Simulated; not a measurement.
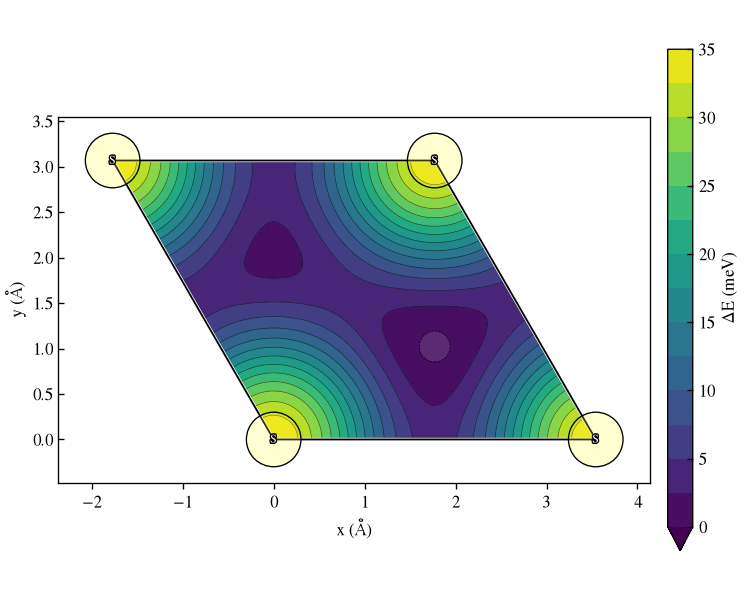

N₂ on a two-dimensional sheet of PtS₂ (1T type) (3 atoms of substrate and one adsorbate in a 1 × 1 cell). N2 is moved over the surface cell at a fixed height above a rigid substrate; the origin of the map has the adsorbate above S3; the height is held at 3.40 Å. Places are given modulo a cell vector. The map is drawn in real space over the plane of the surface. Grid: 6 × 6 points; 10 points were computed and 26 follow by symmetry. All energies are given in meV relative to the lowest grid point. With one adsorbate in each 1 × 1 cell, its nearest image is 3.5 Å away, so neighbouring adsorbates interact. At a fixed height the lowest place need not be the adsorption site. Computed with DFT PBE+D3(BJ), scalar-relativistic, plane waves, PAW. Settings: cutoff 420 eV, k-mesh 9×9×1, gaussian smearing 0.05 eV, no spin polarisation.

In the figure: filled contours, labelled circles for the atoms of the top layer and small ones for the second layer, the outline of one cell of the plane. Between grid points the surface is interpolated.

The lowest grid point is at a threefold hollow over a second-layer Pt atom, (4/6, 2/6) of the cell vectors. A higher local minimum lies near a threefold hollow over a third-layer S atom, (2/6, 4/6) of the cell vectors (1.8 meV above the lowest at that grid point). The highest grid point, the top site over a surface S atom, (0/6, 0/6) of the cell vectors, lies 34.4 meV above the lowest. On the interpolated surface the easiest way out of the lowest well to the well at a threefold hollow over a third-layer S atom, (2/6, 4/6) of the cell vectors passes a barrier of about 3.8 meV.

The scan is repeated with another setting: the height is held at 2.90 Å; all else is set up alike.

How does the landscape change?

The lowest place stays at a threefold hollow over a second-layer Pt atom, (4/6, 2/6) of the cell vectors. The span from the lowest to the highest grid point grows from 34.4 to 177.0 meV. The easiest pass out of the lowest well goes from about 3.8 to about 15 meV on the interpolated surfaces. Higher wells of the new map: a threefold hollow over a third-layer S atom, (2/6, 4/6) of the cell vectors, 4.2 meV up (that grid point lay 1.8 meV up before).

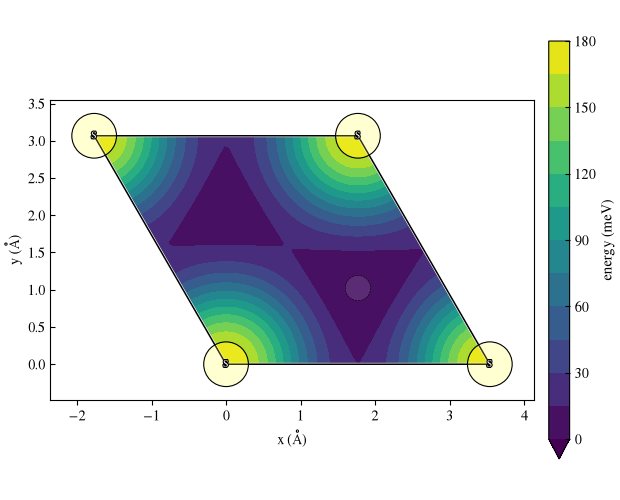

The map after the change, on a colour scale of its own. The picture shows filled contours, labelled circles for the atoms of the top layer and small ones for the second layer, the outline of one cell of the plane. Between grid points the surface is interpolated.

PAW datasets: the set soft_1.

Two timed runs behind this (inputs of 5 atoms) took 3.2 min of wall time each, on one thread of Arm Neoverse V2. Launch command: `dft run input.yaml --threads 1 --pin off --max-ram 3072MiB --backend cpu --events-out ev --progress --plain --runs-dir out`. The hosts were shared with other jobs. The program was a development build.
